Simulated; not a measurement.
```
Te Ru
1.0
     5.27400    0.00000    0.00000
     0.00000    6.35614    0.00000
     0.00000    0.00000    3.93252
Te Ru
4 2
Direct
  0.21990 0.36564 0.00000
  0.78010 0.63436 0.00000
  0.71990 0.13436 0.50000
  0.28010 0.86564 0.50000
  0.00000 0.00000 0.00000
  0.50000 0.50000 0.50000
```

Space group Pnnm; changed on purpose from its base cell (uniaxial strain along c, a, b and atoms relaxed: -1.5 %); computed without spin polarisation.

All numbers below come from DFT LDA, scalar-relativistic, plane waves, PAW.

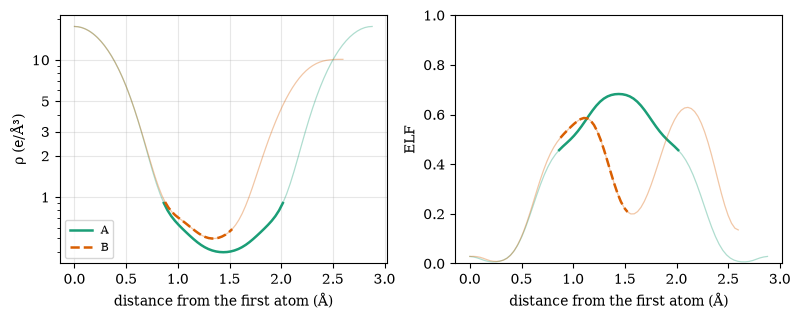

Te2Ru. Valence electron density and ELF along straight lines between neighbouring atoms. Thin, pale parts lie inside the atomic spheres.

The density is the valence pseudo-density of a PAW calculation; it isn't the true density close to the nuclei.

**Which curve belongs to which contact (Te–Ru and Te–Te)? The first atom named is at distance zero.**

Curve A: Te–Te (2.88 Å): ρ at the midpoint is about 0.4 e/Å³; the ELF peaks at about 0.70 between the atoms. Curve B: Te–Ru (2.60 Å): ρ at the midpoint is about 0.5 e/Å³; the ELF is about 0.45 at the midpoint.

The LDA cell relaxation behind this (6 atoms in its input) needed 7.2 min on one thread of Arm Neoverse V1, with a peak memory of 0.83 GiB. The command was `dft run input.yaml --threads 1 --pin off --max-ram 2560MiB --backend cpu --events-out ev --progress --plain --runs-dir out`. The host was shared, so the time is rough. The program was a development build.
